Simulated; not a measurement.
## PtS2: a changed input and its effect

System: PtS2 (P-3m1, 3 atoms in the cell).
Method of run A: DFT, PBE, plane waves, PAW, spin-orbit coupling, Ueff = 2 eV on Pt d.

The structure derives from an entry of the Crystallography Open Database. Text and figures count atoms from 1; the logs count them from 0 in places.

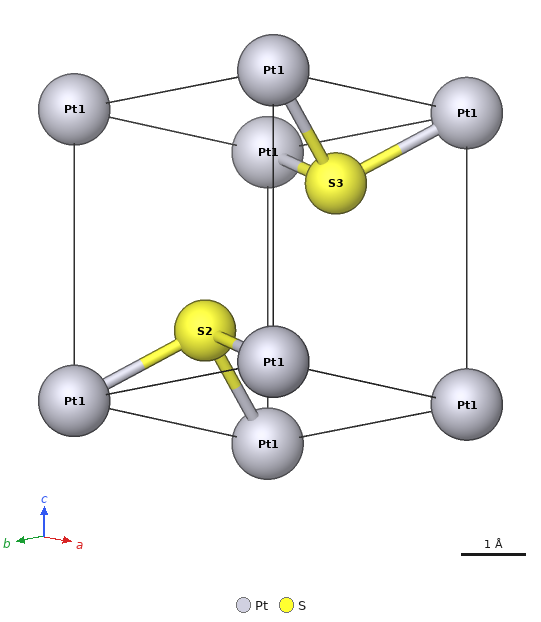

**Figure 1.** The input geometry (ball-and-stick view of the cell of the calculation, seen at an oblique angle; atoms are numbered from 1 in the order of the input). Near neighbours in the crystal (not all of them lie inside the picture): Pt has 6 S at 2.40 Å; S has 3 Pt at 2.40 Å.

### Input, run A
```yaml
crystal:
  lattice:
    - [3.579995966293, 1.366026512191e-10, 0.0]
    - [-1.789997983265, 3.100367452188, 0.0]
    - [0.0, 0.0, 4.9357513829]
  atoms:
    - { symbol: Pt, position: [0.0, 0.0, 0.0] }
    - { symbol: S, position: [0.3333333333333, 0.6666666666667, 0.2455451524] }
    - { symbol: S, position: [0.6666666666667, 0.3333333333333, 0.7544548476] }
basis:
  ecutwfc: 420
  ecutrho_ratio: 4
kpoints:
  mp_grid: { grid: [8, 8, 6] }
hamiltonian:
  xc: pbe
  hubbard: { sites: [{ species: Pt, l: d, u_eff: 2.0 }], double_counting: amf }
scf:
  occupations: { method: gaussian, width: 0.05 }
output:
  forces: true
  stress: true
  write_density: true
  write_potential: true
  elf: true
  volumetric_format: npy
magnetization:
  noncollinear: true
  spin_orbit: true
```

Launched with:
```bash
dft run input.yaml --threads 4 --pin off --max-ram 9216MiB --backend cpu --events-out ev --progress --plain --runs-dir out
```

Hardware: 4 threads of Intel Xeon @ 2.50GHz (Skylake/Cascade Lake), 189 GiB of memory available, shared host.

### Output, shortened to warnings, some set-up lines, iterations and results (run A)
```
Basis set: ecut = 420 eV, 1055 PW (Γ), exchange–correlation on 48×48×72 points (8 copies of the dense FFT grid, shifted against one another)
Symmetry: 12 space group operations + 12 with time reversal
k-points: 50 of 384
Initial density: superposition of atomic densities (chi_scale 0.1, normalization cell, long waves kept (reshape's long-wave potential 0.01 eV rms))
[...]
SCF iter   1: F=—  HF=-14363.383524 eV  |F-HF|=—  |Δ(HF+E_count)|=         —  Δρ=8.14e-2  dr2=3.10e0  dr2_m=0.00e0 (ungated)  ethr=3.10e-3  |M|=0.00e0 ∫|m|=0.00e0 μB  …
SCF iter   2: F=—  HF=-14363.042756 eV  |F-HF|=—  |Δ(HF+E_count)|=   3.41e-1  Δρ=4.54e-2  dr2=5.32e-1  dr2_m=0.00e0 (ungated)  ethr=3.10e-3  |M|=0.00e0 ∫|m|=0.00e0 μB  …
SCF iter   3: F=—  HF=-14363.051335 eV  |F-HF|=—  |Δ(HF+E_count)|=   8.58e-3  Δρ=1.90e-2  dr2=6.67e-2  dr2_m=0.00e0 (ungated)  ethr=1.77e-3  |M|=0.00e0 ∫|m|=0.00e0 μB  …
SCF iter   4: F=—  HF=-14363.064768 eV  |F-HF|=—  |Δ(HF+E_count)|=   1.34e-2  Δρ=1.43e-3  dr2=1.45e-3  dr2_m=0.00e0 (ungated)  ethr=2.22e-4  |M|=0.00e0 ∫|m|=0.00e0 μB  …
SCF iter   5: F=—  HF=-14363.065482 eV  |F-HF|=—  |Δ(HF+E_count)|=   7.14e-4  Δρ=6.29e-4  dr2=3.08e-4  dr2_m=0.00e0 (ungated)  ethr=4.85e-6  |M|=0.00e0 ∫|m|=0.00e0 μB  …
SCF iter   6: F=—  HF=-14363.065676 eV  |F-HF|=—  |Δ(HF+E_count)|=   1.94e-4  Δρ=1.23e-4  dr2=8.32e-6  dr2_m=0.00e0 (ungated)  ethr=1.03e-6  |M|=0.00e0 ∫|m|=0.00e0 μB  …
SCF iter   7: F=—  HF=-14363.065689 eV  |F-HF|=—  |Δ(HF+E_count)|=   1.26e-5  Δρ=2.28e-5  dr2=2.53e-7  dr2_m=0.00e0 (ungated)  ethr=2.77e-8  |M|=0.00e0 ∫|m|=0.00e0 μB  …
SCF iter   8: F=-14363.065689 eV  HF=-14363.065689 eV  |F-HF|=2.05e-8  |Δ(HF+E_count)|=   4.63e-7  Δρ=4.21e-6  dr2=1.32e-8  dr2_m=0.00e0 (ungated)  ethr=3.33e-10  |M|=0.00e0 …
SCF 1 converged in 8 iterations: F = -14363.065689 eV  dr2 = 1.32e-8
SCF converged after 8 iterations
Magnetization: |M| = 0.0000 μB,  M = (+0.0000, +0.0000, +0.0000) μB
Absolute magnetization: 0.0000 μB (∫|m|)
  site 0: m = (+0.0000, +0.0000, +0.0000) μB, |m| = 0.0000 μB  (R = 0.99 Å)
  site 1: m = (+0.0000, +0.0000, +0.0000) μB, |m| = 0.0000 μB  (R = 0.99 Å)
  site 2: m = (+0.0000, +0.0000, +0.0000) μB, |m| = 0.0000 μB  (R = 0.99 Å)
Free energy (F): -14363.065689 eV
Harris-Foulkes:  -14363.065689 eV  (|F-HF|=2.05e-8)
Internal energy: -14363.065689 eV  (E = F + TS)
E sigma→0 (E₀):  -14363.065689 eV
Fermi energy:    11.533655 eV
--- Per-component energies (eV) ---
  E_band       = -323.195442
  E_kinetic    = 849.639589
  E_local      = -2976.287156  (includes V_loc(G=0)·N_el)
  E_nonlocal   = 243.375209
  E_hartree    = 1165.609022
  E_xc         = -456.214159
  E_vxc        = -478.127460  (∫ρ·V_xc dr)
  E_hubbard    = -0.252401  (on-site DFT+U / exact-exchange correction)
  E_vhub       = -0.504802  (the Hubbard potential's part of the band-sum identity)
  E_paw        = -10680.096933  (= ΣΔE_a)
  E_vpaw       = -292.506886  (= ΣTr[D̂ρ^β])
  E_aug_tail   = 0.000158  (compensation charges beyond the density's cutoff)
  E_ewald      = -2508.839019
  E_smearing   = -0.000000  (= −TS)
  E_closure    = 0.000000  (closes the sum)
  Σ components = -14363.065689   (vs F -14363.065689, Δ=0.00e0)
DFT+U double counting: amf (around mean field; hamiltonian.hubbard.double_counting)
--- Hubbard shell moments (per corrected site; Tr N, ν in electrons; μ in μ_B) ---
  shell 0: Tr N=8.5043  μ_S=(-0.0000, -0.0000, +0.0000)  μ_L=(+0.0000, +0.0000, -0.0000)  μ=(-0.0000, -0.0000, -0.0000)  ν=0.1254 along (-0.000, +0.000, +1.000)
--- Forces (eV/Å), atoms counted from 1 ---
  atom   1  Pt     0.00000000    -0.00000000     0.00000000
  atom   2  S     -0.00000000     0.00000000     0.09367601
  atom   3  S      0.00000000     0.00000000    -0.09367601
  max |Σ_I F_I| component: 2.31e-18 eV/Å
--- Stress (GPa, compression-positive) ---
        3.022702       0.000000      -0.000000
       -0.000000       3.022702      -0.000000
       -0.000000      -0.000000       3.675407
  P = ⅓ Tr σ = 3.2403 GPa (32.403 kbar)
Occupation matrices written to [file]
```

For run B the input was changed thus:
```diff
-  hubbard: { sites: [{ species: Pt, l: d, u_eff: 2.0 }], double_counting: amf }
+  mixing: { preconditioner: none }
+  eigensolver: { kind: davidson }
-  write_density: true
-  write_potential: true
-  elf: true
-  volumetric_format: npy
```

How does run B compare with run A?

The total energies belong to different models, so their difference says nothing on which is more stable or more accurate. The pressure goes from 3.24 to 2.87 GPa. The largest force goes from 0.094 to 0.039 eV/Å. The SCF takes 9 iterations against 8. On the same kind of shared host run B took about 0.65 times as long.

### Output, shortened to warnings, some set-up lines, iterations and results (run B)
```
Basis set: ecut = 420 eV, 1055 PW (Γ), exchange–correlation on 48×48×72 points (8 copies of the dense FFT grid, shifted against one another)
Symmetry: 12 space group operations + 12 with time reversal
k-points: 50 of 384
Initial density: superposition of atomic densities (chi_scale 0.1, normalization cell, long waves kept (reshape's long-wave potential 0.01 eV rms))
[...]
SCF iter   1: F=—  HF=-14363.363994 eV  |F-HF|=—  |Δ(HF+E_count)|=         —  Δρ=8.12e-2  dr2=3.06e0  dr2_m=0.00e0 (ungated)  ethr=1.00e-1  |M|=0.00e0 ∫|m|=0.00e0 μB  …
SCF iter   2: F=—  HF=-14362.945822 eV  |F-HF|=—  |Δ(HF+E_count)|=   4.18e-1  Δρ=3.83e-2  dr2=6.94e-1  dr2_m=0.00e0 (ungated)  ethr=1.02e-2  |M|=0.00e0 ∫|m|=0.00e0 μB  …
SCF iter   3: F=—  HF=-14362.840026 eV  |F-HF|=—  |Δ(HF+E_count)|=   1.06e-1  Δρ=3.01e-2  dr2=1.39e-1  dr2_m=0.00e0 (ungated)  ethr=2.31e-3  |M|=0.00e0 ∫|m|=0.00e0 μB  …
SCF iter   4: F=—  HF=-14362.828580 eV  |F-HF|=—  |Δ(HF+E_count)|=   1.14e-2  Δρ=5.86e-3  dr2=6.93e-3  dr2_m=0.00e0 (ungated)  ethr=2.22e-5  |M|=0.00e0 ∫|m|=0.00e0 μB  …
SCF iter   5: F=—  HF=-14362.828051 eV  |F-HF|=—  |Δ(HF+E_count)|=   5.29e-4  Δρ=5.47e-4  dr2=7.20e-5  dr2_m=0.00e0 (ungated)  ethr=2.22e-5  |M|=0.00e0 ∫|m|=0.00e0 μB  …
SCF iter   6: F=—  HF=-14362.828103 eV  |F-HF|=—  |Δ(HF+E_count)|=   5.17e-5  Δρ=1.63e-4  dr2=1.27e-5  dr2_m=0.00e0 (ungated)  ethr=2.40e-7  |M|=0.00e0 ∫|m|=0.00e0 μB  …
SCF iter   7: F=—  HF=-14362.828101 eV  |F-HF|=—  |Δ(HF+E_count)|=   1.77e-6  Δρ=3.67e-5  dr2=5.77e-7  dr2_m=0.00e0 (ungated)  ethr=4.22e-8  |M|=0.00e0 ∫|m|=0.00e0 μB  …
SCF iter   8: F=—  HF=-14362.828101 eV  |F-HF|=—  |Δ(HF+E_count)|=   1.86e-7  Δρ=1.62e-5  dr2=1.53e-7  dr2_m=0.00e0 (ungated)  ethr=1.92e-9  |M|=0.00e0 ∫|m|=0.00e0 μB  …
SCF iter   9: F=-14362.828101 eV  HF=-14362.828101 eV  |F-HF|=9.92e-9  |Δ(HF+E_count)|=   1.22e-8  Δρ=4.77e-6  dr2=1.46e-8  dr2_m=0.00e0 (ungated)  ethr=5.12e-10  |M|=0.00e0 …
SCF 1 converged in 9 iterations: F = -14362.828101 eV  dr2 = 1.46e-8
  Residual-converged pass: ⟨swp⟩=3.0  Hψ=3964  notcnv=0  max |occ|·‖R‖ = 6.7e-6 eV (tolerance 6.7e-6 eV)  dr2=1.29e-8  dr2_m=0.00e0 (ungated)  dr2_onsite=2.64e-10  max |Δocc| = 4.1e-21
SCF converged after 9 iterations
Magnetization: |M| = 0.0000 μB,  M = (+0.0000, +0.0000, +0.0000) μB
Absolute magnetization: 0.0000 μB (∫|m|)
  site 0: m = (+0.0000, +0.0000, +0.0000) μB, |m| = 0.0000 μB  (R = 0.99 Å)
  site 1: m = (+0.0000, +0.0000, +0.0000) μB, |m| = 0.0000 μB  (R = 0.99 Å)
  site 2: m = (+0.0000, +0.0000, +0.0000) μB, |m| = 0.0000 μB  (R = 0.99 Å)
Free energy (F): -14362.828101 eV
Harris-Foulkes:  -14362.828101 eV  (|F-HF|=9.92e-9)
Internal energy: -14362.828101 eV  (E = F + TS)
E sigma→0 (E₀):  -14362.828101 eV
Fermi energy:    11.464530 eV
--- Per-component energies (eV) ---
  E_band       = -320.786528
  E_kinetic    = 849.891617
  E_local      = -2978.583395  (includes V_loc(G=0)·N_el)
  E_nonlocal   = 243.507464
  E_hartree    = 1167.560680
  E_xc         = -456.183795
  E_vxc        = -478.095502  (∫ρ·V_xc dr)
  E_paw        = -10680.181812  (= ΣΔE_a)
  E_vpaw       = -292.630289  (= ΣTr[D̂ρ^β])
  E_aug_tail   = 0.000159  (compensation charges beyond the density's cutoff)
  E_ewald      = -2508.839019
  E_smearing   = -0.000000  (= −TS)
  E_closure    = 0.000000  (closes the sum)
  Σ components = -14362.828101   (vs F -14362.828101, Δ=0.00e0)
--- Forces (eV/Å), atoms counted from 1 ---
  atom   1  Pt    -0.00000000    -0.00000000     0.00000000
  atom   2  S     -0.00000000     0.00000000     0.03893128
  atom   3  S      0.00000000     0.00000000    -0.03893128
  max |Σ_I F_I| component: 4.63e-18 eV/Å
--- Stress (GPa, compression-positive) ---
        2.830048      -0.000000      -0.000000
       -0.000000       2.830048      -0.000000
       -0.000000      -0.000000       2.959658
  P = ⅓ Tr σ = 2.8733 GPa (28.733 kbar)
```

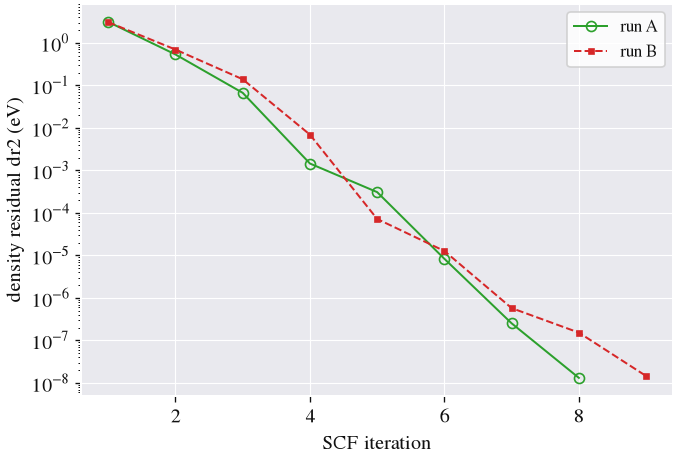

**Figure 2.** Convergence of the two runs: density residual dr2 against the SCF iteration. Run A takes 8 iterations in all, and run B takes 9.

### The two runs side by side

```tsv
quantity	run A	run B
outcome	converged	converged
free energy per atom (eV)	−4787.6886	−4787.6094
gap on the mesh (eV)	0.64	–
net moment of the cell (μB)	0.00	0.00
absolute moment of the cell (μB)	0.00	0.00
pressure (GPa)	3.24	2.87
largest force (eV/Å)	0.094	0.039
SCF iterations	8	9
irreducible k-points	50	50
plane waves at Γ	1055	1055
wall time (shared host)	17 s	11 s
```
